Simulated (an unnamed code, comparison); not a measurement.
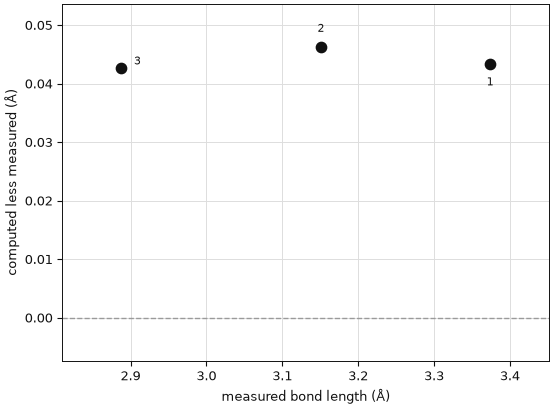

Comparison of calculated and measured values of the bond length for CsPb₂Br₅ (layered tetragonal), space group I4/mcm (No. 140). The deviations are plotted against the measured values. Points: 1 = Pb-Br(l) no.3; 2 = Br(c)-Pb no.2; 3 = Pb-Br(l) no.1.

The measurement: single-crystal XRD; bulk crystal.

The mean deviation, computed less measured, is 0.044 Å and the mean absolute deviation 0.044 Å; every computed value is too high. The values, computed (measured): Pb-Br(l) no.3 3.417 (3.374); Br(c)-Pb no.2 3.197 (3.151); Pb-Br(l) no.1 2.931 (2.888).

Method: density functional and related methods for the ideal system with static nuclei, beside a published experiment (unnamed code).

| setting | value |
| --- | --- |
| measurement temperature | 300 K |
| method | PBE |
| wave cutoff | 420 eV |
| k mesh | 4x4x4 |

Notes kept with the whole set of runs made for this paper; some concern runs or levels that aren't shown here:
- Cells, moduli and phonons were computed without spin-orbit coupling.

Run times: 6 of the runs behind this (unnamed code; inputs of 16 atoms) needed 20 s to 4.5 min of wall time each (median 67 s), on 8 threads of Arm Neoverse V1 or Intel Xeon 6975P-C (Granite Rapids). The hosts were shared with other jobs. The unnamed code was a development build.
